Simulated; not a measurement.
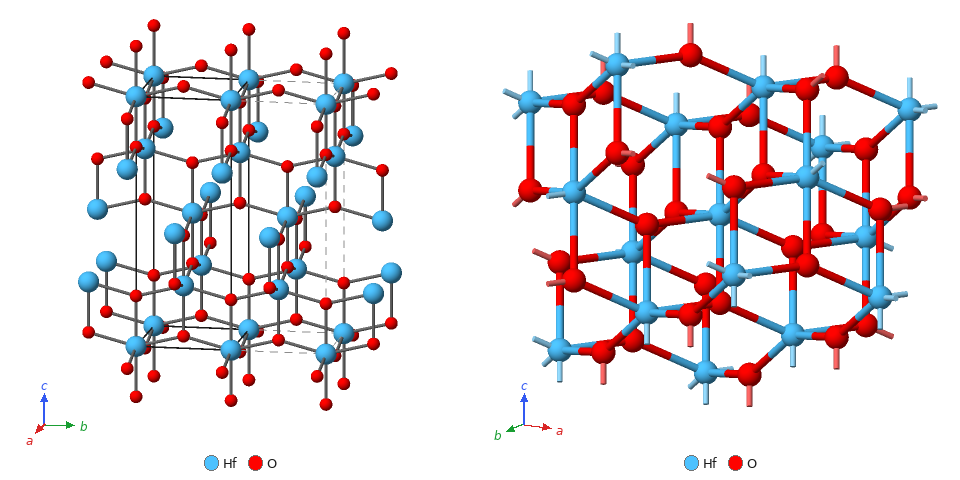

Left: the structure. Right: its underlying net. Nodes are coloured by element. Short stubs are edges that leave the cut-out.

System HfO₂ (space group I4_1/amd, No. 141); source of the atomic positions: coordinates from a relaxation with DFT PBE, scalar-relativistic, plane waves, PAW; the starting structure was generated, so it need not be a known form of this composition.

Bonds are taken as Hf–O below 2.4 Å. Simplification: prune 0- and 1-connected atoms, fold 2-connected ones into links.

The result is a binodal (3,6)-connected, three-periodic net: O is a 3-connected node; Hf is a 6-connected node, in the ratio 2:1. It is the ant net, known from anatase. It is a single net, without interpenetration.

```tsv
node	links	point symbol	coordination sequence
O	3	4²·6	3 13 16 54 42 119 81 210 133 327
Hf	6	4⁴·6²·8⁸·10	6 8 32 28 84 60 162 106 266 164
```

Timing: a run of the PBE cell relaxation behind this (6 atoms in its input) needed 20 s of wall time on 2 threads of Intel Xeon Platinum 8375C (Ice Lake), with a peak memory of 0.56 GiB. The host was shared, and the program was a development build.
